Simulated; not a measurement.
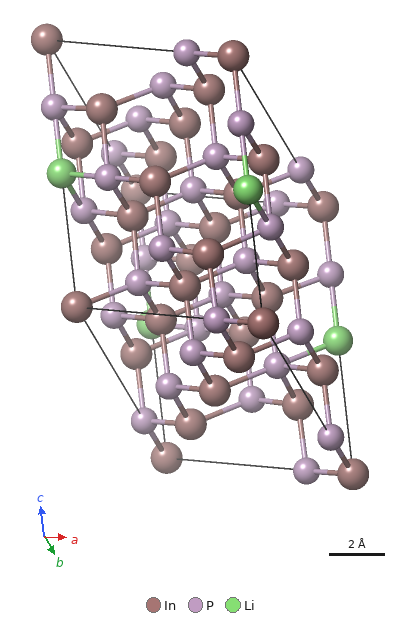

Fig. 1: The input geometry (ball-and-stick view of the cell of the calculation, seen at an oblique angle). An atom can appear more than once, as a periodic image. Near neighbours in the periodic cell (some may lie outside the picture): In has 4 P at 2.57 to 2.62 Å; P has 4 In at 2.61 to 2.62 Å and 1 Li at 2.55 to 2.56 Å; P has 4 In at 2.57 Å; Li has 4 P at 2.55 to 2.56 Å.

# LiIn$_{16}$P$_{16}$: single-point calculation (part 1 of 2)

- system: LiIn$_{16}$P$_{16}$ (defect cell, 33 atoms in the cell)
- method: DFT, PBE, plane waves, PAW, spin-polarised

The structure derives from a Materials Project entry. Some settings of this run were made unusual or wrong on purpose.

**Input file**
```yaml
crystal:
  lattice:
    - [5.9597880294, -5.9597880294, 5.9597880294]
    - [-5.9597880294, 5.9597880294, 5.9597880294]
    - [-5.9597880294, -5.9597880294, -5.9597880294]
  atoms:
    - { symbol: In, position: [0.2567092441, 0.2568274697, 0.5015514219], spin: 0.091 }
    - { symbol: In, position: [0.5000350454, 0.2504206492, 0.251138351] }
    - { symbol: In, position: [0.7499479469, 0.2502153846, 0.0009064106] }
    - { symbol: In, position: [-0.0001346131, 0.5005444682, 0.5006078852] }
    - { symbol: In, position: [0.250247059, 0.5002850383, 0.2511509791] }
    - { symbol: In, position: [1.0003323337, 0.2568104833, 0.7571983629], spin: 0.091 }
    - { symbol: In, position: [0.743620371, 0.7441180881, 0.5008516258], spin: 0.091 }
    - { symbol: In, position: [0.4996657884, 0.5000818916, 0.0007109124] }
    - { symbol: In, position: [0.7503765904, 0.5004066112, 0.7511753583] }
    - { symbol: In, position: [3.59147e-05, 0.744304669, 0.2449018645], spin: 0.091 }
    - { symbol: In, position: [0.5003784671, 0.0005193087, 0.5009504823] }
    - { symbol: In, position: [0.2501412671, 0.7504480821, 0.0011780971] }
    - { symbol: In, position: [0.7439634434, 0.0005262845, 0.2448080925], spin: 0.091 }
    - { symbol: In, position: [0.5000560884, 0.7505454334, 0.7512238505] }
    - { symbol: In, position: [0.0001845364, 0.0004385381, 0.0013061022] }
    - { symbol: In, position: [0.2560483061, 0.0003229044, 0.7570809036], spin: 0.091 }
    - { symbol: P, position: [0.2476691701, 0.0004698206, 0.5010914678], spin: 0.091 }
    - { symbol: P, position: [0.4974447482, 0.0005202432, 0.2509277206] }
    - { symbol: P, position: [0.7500306925, 0.000446822, -0.0017521545] }
    - { symbol: P, position: [0.0003783593, 0.2480895499, 0.5012507805], spin: 0.091 }
    - { symbol: P, position: [0.2503192911, 0.2505436895, 0.2487476284] }
    - { symbol: P, position: [-6.96858e-05, 0.0003965863, 0.7484534126], spin: 0.091 }
    - { symbol: P, position: [0.7499592293, 0.4977042824, 0.5011453857] }
    - { symbol: P, position: [0.5028088362, 0.2529456334, 0.0038971739] }
    - { symbol: P, position: [0.7475947398, 0.2505138137, 0.7513044688] }
    - { symbol: P, position: [0.0001378037, 0.4975634153, 0.2506189914] }
    - { symbol: P, position: [0.4972370534, 0.7503360744, 0.5011839224] }
    - { symbol: P, position: [0.2528111294, 0.5033087202, 0.0041148611] }
    - { symbol: P, position: [0.7523956255, 0.7529253114, 0.2534332852], spin: 0.091 }
    - { symbol: P, position: [0.503325789, 0.5035125448, 0.7539776411] }
    - { symbol: P, position: [0.000175813, 0.7503420382, -0.0014730129] }
    - { symbol: P, position: [0.2500270344, 0.7476775263, 0.7511807307] }
    - { symbol: Li, position: [-0.0003146446, 7.62296e-05, 0.5007361053], spin: 0.091 }
  host:
    lattice:
      - [0.0, 2.9798940147, 2.9798940147]
      - [2.9798940147, 0.0, 2.9798940147]
      - [2.9798940147, 2.9798940147, 0.0]
    atoms:
      - { symbol: In, position: [0.0, 0.0, 0.0] }
      - { symbol: P, position: [0.25, 0.25, 0.25] }
basis:
  ecutwfc: 420
  xc_grid: 2
kpoints:
  mp_grid: { grid: [1, 1, 1], shift: [0.5, 0.5, 0.5] }
hamiltonian:
  xc: pbe
scf:
  occupations: { method: gaussian, width: 0.02 }
  max_iter: 75
output:
  forces: true
  eigenvalues: true
magnetization:
  spin_polarized: true
```

Hardware: 4 threads of Intel Xeon (Sapphire Rapids), 32 GiB of memory available, shared host.

Launched with:
```bash
dft run input.yaml --threads 4 --pin off --max-ram 10240MiB --backend cpu --events-out ev --progress --plain --runs-dir out
```

**Log**
```
Engine: dft, x86_64-unknown-linux-gnu
Pseudopotentials: kind: paw
Pseudopotential: In, paw, valence charge 13, recommended cutoff 420 eV (normal), In.paw
Pseudopotential: P, paw, valence charge 5, recommended cutoff 420 eV (normal), P.paw
Pseudopotential: Li, paw, valence charge 3, recommended cutoff 420 eV (normal), Li.paw
Functional definition: PBE
  parameter kappa = 0.804
  parameter beta = 0.06672455060314922
  exchange = pbe_x(kappa = kappa, mu = beta*pi^2/3)
  correlation = pbe_c(beta = beta)
Crystal: 33 atoms, lattice volume = 846.745 Å³
Basis set: ecut = 420 eV, 16487 PW (Γ), exchange–correlation on 144×144×144 points (8 copies of the dense FFT grid, shifted against one another)
Bands: 180, of which v1, the nominal top of the filled ones, is band 146 counted from 1 (145 counted from 0)
Symmetry: 1 space group operations
Space group: P1 (ITA 1), of the structure as read, at distance tolerance 9.5e-5 Å
Magnetic group: BNS 1.1 (UNI 1), of the structure as read, at distance tolerance 9.5e-5 Å
k-points: 1
Non-local potential: In, projectors of the file, l = 0: 2, l = 1: 2, l = 2: 2, l = 3: 2
Non-local potential: P, projectors of the file, l = 0: 2, l = 1: 2, l = 2: 2
Non-local potential: Li, projectors of the file, l = 0: 3, l = 1: 2, l = 2: 1
PAW form: soft (Blöchl's): semilocal exchange-correlation on the pseudo side does not see the compensation charge
PAW one-centre angular grid: In, 590 points (default); XC on 64 Gauss nodes
PAW one-centre angular grid: P, 110 points (default); XC on 64 Gauss nodes
PAW one-centre angular grid: Li, 110 points (default); XC on 64 Gauss nodes
Initial density: superposition of atomic densities (chi_scale 0.1, normalization cell, long waves kept (reshape's long-wave potential 0.08 eV rms))
Starting moments: Σ|m| = 1.001 μB on 11 of 33 sites
Initial wavefunctions: pseudopotential atomic-orbital guess
Functional: x = pbe(κ = 0.804, μ = 0.2195149727645171), c = pbe(β = 0.06672455060314922)
SCF iter   1: F=—  HF=-101875.440826 eV  |F-HF|=—  |Δ(HF+E_count)|=         —  Δρ=1.99e-2 (↑1.97e-2 ↓1.99e-2)  dr2=2.58e1  dr2_m=4.75e-2  M=0.491 μB ∫|m|=0.522 μB  β_m=0.30  ethr=3.10e-3  ⟨swp⟩=8.0  Hψ=1648  notcnv=0  defer=6
preconditioner: auto → Kerker (q_TF=auto, 2.283 Å⁻¹)  [metal: Δε(μ)=0.019 eV  Ē_g=12.670 eV  σ=0.020 eV  W_gap=0.49  n_scr=176 (ndim 8)  ℏωp=21.7 eV  f_vac=0.000  D(μ)=45.38/eV (n_scr^D=428)]
spin=Collinear: Kerker preconditioning applied to the charge; magnetization (m = ρ↑ − ρ↓) channel mixes plain (no charge-response kernel on spin).
SCF iter   2: F=—  HF=-101871.571508 eV  |F-HF|=—  |Δ(HF+E_count)|=    3.87e0  Δρ=1.49e-2 (↑1.46e-2 ↓1.49e-2)  dr2=1.38e1  dr2_m=2.45e-2  M=0.663 μB ∫|m|=0.699 μB  β_m=0.30  ethr=3.10e-3  ⟨swp⟩=3.0  Hψ=531  notcnv=0  defer=60
preconditioner: auto → Resta (q_TF=auto, 2.283 Å⁻¹)  ε∞=3.8  [insulator: Δε(μ)=0.027 eV  Ē_g=12.868 eV  σ=0.020 eV  W_gap=0.66  n_scr=176 (ndim 8)  ℏωp=21.7 eV  f_vac=0.000  D(μ)=35.61/eV (n_scr^D=320)  ε∞_Penn≈3.8]
spin=Collinear: Resta preconditioning applied to the charge; magnetization (m = ρ↑ − ρ↓) channel mixes plain (no charge-response kernel on spin).
SCF iter   3: F=—  HF=-101868.118933 eV  |F-HF|=—  |Δ(HF+E_count)|=    3.45e0  Δρ=5.00e-3 (↑4.31e-3 ↓5.00e-3)  dr2=8.12e-1  dr2_m=1.33e-2  M=0.812 μB ∫|m|=0.857 μB  β_m=0.30  ethr=3.10e-3  ⟨swp⟩=5.0  Hψ=705  notcnv=0  defer=60
SCF iter   4: F=—  HF=-101867.997605 eV  |F-HF|=—  |Δ(HF+E_count)|=   1.21e-1  Δρ=2.13e-3 (↑2.13e-3 ↓1.95e-3)  dr2=1.27e-1  dr2_m=7.66e-3  M=0.929 μB ∫|m|=0.982 μB  β_m=0.30  ethr=2.79e-4  ⟨swp⟩=5.0  Hψ=771  notcnv=0  defer=50
SCF iter   5: F=—  HF=-101868.028846 eV  |F-HF|=—  |Δ(HF+E_count)|=   3.12e-2  Δρ=1.59e-3 (↑1.59e-3 ↓1.19e-3)  dr2=4.83e-2  dr2_m=4.31e-3  M=0.982 μB ∫|m|=1.047 μB  β_m=0.30  ethr=4.36e-5  ⟨swp⟩=3.0  Hψ=470  notcnv=0  defer=50
SCF iter   6: F=—  HF=-101868.069034 eV  |F-HF|=—  |Δ(HF+E_count)|=   4.02e-2  Δρ=7.62e-4 (↑7.62e-4 ↓6.19e-4)  dr2=4.83e-3  dr2_m=2.32e-3  M=0.996 μB ∫|m|=1.072 μB  β_m=0.30  ethr=1.66e-5  ⟨swp⟩=3.0  Hψ=470  notcnv=0  defer=50
SCF iter   7: F=—  HF=-101868.075295 eV  |F-HF|=—  |Δ(HF+E_count)|=   6.26e-3  Δρ=4.50e-4 (↑4.24e-4 ↓4.50e-4)  dr2=1.09e-3  dr2_m=1.25e-3  M=0.999 μB ∫|m|=1.088 μB  β_m=0.30  ethr=1.66e-6  ⟨swp⟩=2.0  Hψ=458  notcnv=0  defer=50
Mixer restart at iter 7: flushing history
spin-set hold released at iteration 7 (site moments contracting): the magnetisation degrees of freedom join the quasi-Newton model from the next iteration; the mixer history was flushed
SCF iter   8: F=—  HF=-101868.076548 eV  |F-HF|=—  |Δ(HF+E_count)|=   1.25e-3  Δρ=3.25e-4 (↑3.12e-4 ↓3.25e-4)  dr2=5.44e-4  dr2_m=6.73e-4  M=1.000 μB ∫|m|=1.099 μB  β_m=0.65  ethr=3.76e-7  ⟨swp⟩=2.0  Hψ=412  notcnv=0  defer=50
SCF iter   9: F=—  HF=-101868.078577 eV  |F-HF|=—  |Δ(HF+E_count)|=   2.03e-3  Δρ=4.37e-5 (↑4.37e-5 ↓3.32e-5)  dr2=4.15e-5  dr2_m=6.45e-6  M=1.000 μB ∫|m|=1.129 μB  β_m=0.76  ethr=1.87e-7  ⟨swp⟩=2.5  Hψ=643  notcnv=0  defer=50
SCF iter  10: F=—  HF=-101868.078407 eV  |F-HF|=—  |Δ(HF+E_count)|=   1.70e-4  Δρ=1.40e-5 (↑1.38e-5 ↓1.40e-5)  dr2=9.22e-6  dr2_m=4.30e-7  M=1.000 μB ∫|m|=1.133 μB  β_m=0.88  ethr=1.43e-8  ⟨swp⟩=3.5  Hψ=600  notcnv=0  defer=50
SCF iter  11: F=—  HF=-101868.078427 eV  |F-HF|=—  |Δ(HF+E_count)|=   1.95e-5  Δρ=5.34e-6 (↑4.48e-6 ↓5.34e-6)  dr2=1.70e-6  dr2_m=1.25e-8  M=1.000 μB ∫|m|=1.134 μB  β_m=0.87  ethr=3.17e-9  ⟨swp⟩=2.5  Hψ=467  notcnv=0  defer=50
SCF iter  12: F=—  HF=-101868.078428 eV  |F-HF|=—  |Δ(HF+E_count)|=   1.17e-6  Δρ=1.63e-6 (↑1.63e-6 ↓1.52e-6)  dr2=7.25e-8  dr2_m=1.30e-8  M=1.000 μB ∫|m|=1.134 μB  β_m=0.94  ethr=3.44e-11  ⟨swp⟩=16.0  Hψ=2080  notcnv=0
SCF iter  13: F=—  HF=-101868.078428 eV  |F-HF|=—  |Δ(HF+E_count)|=   7.04e-8  Δρ=5.14e-7 (↑5.14e-7 ↓4.76e-7)  dr2=8.92e-9  dr2_m=5.94e-10  M=1.000 μB ∫|m|=1.134 μB  β_m=0.86  ethr=2.49e-11  ⟨swp⟩=4.0  Hψ=1006  notcnv=0
SCF iter  14: F=-101868.078428 eV  HF=-101868.078428 eV  |F-HF|=3.20e-10  |Δ(HF+E_count)|=   1.37e-9  Δρ=1.16e-7 (↑1.16e-7 ↓1.06e-7)  dr2=4.24e-10  dr2_m=5.36e-11  M=1.000 μB ∫|m|=1.134 μB  ethr=3.06e-12  ⟨swp⟩=3.0  Hψ=745  notcnv=0
SCF 1 converged in 14 iterations: F = -101868.078428 eV  dr2 = 4.24e-10
  greatest PAW one-centre occupation: 1.000 electrons in one spin orbital (limit 2), on the Li atom at site 32 (counted from 0), in its partial waves of l = 0
```

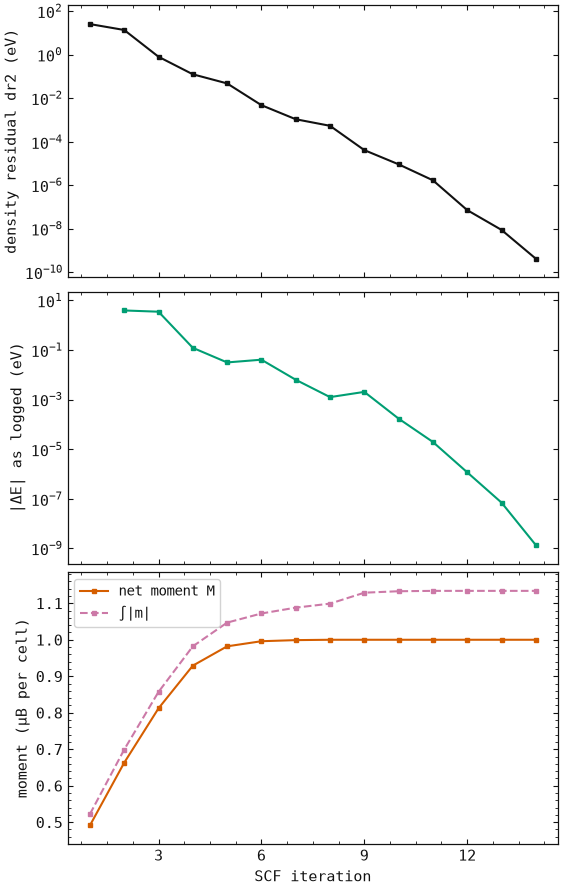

Fig. 2: Convergence of the self-consistent field: density residual dr2, size of the energy change and magnetic moment against the SCF iteration. The residual falls at every step. The net moment goes from 0.5 to 1.0 μB per cell.

```
SCF converged after 14 iterations
Magnetization: 1.0000 μB (146.0000 up, 145.0000 down)
Absolute magnetization: 1.1063 μB (∫|ρ↑−ρ↓|, with the PAW one-centre terms)
Spin contamination: 0.0007 ħ² per cell (⟨S²⟩ above its minimum at these occupations)
```

The run behind this (33 atoms in its input) took 7.4 s of wall time on 4 threads of Intel Xeon Platinum 8488C (Sapphire Rapids). The machine was shared, and the program was a development build.
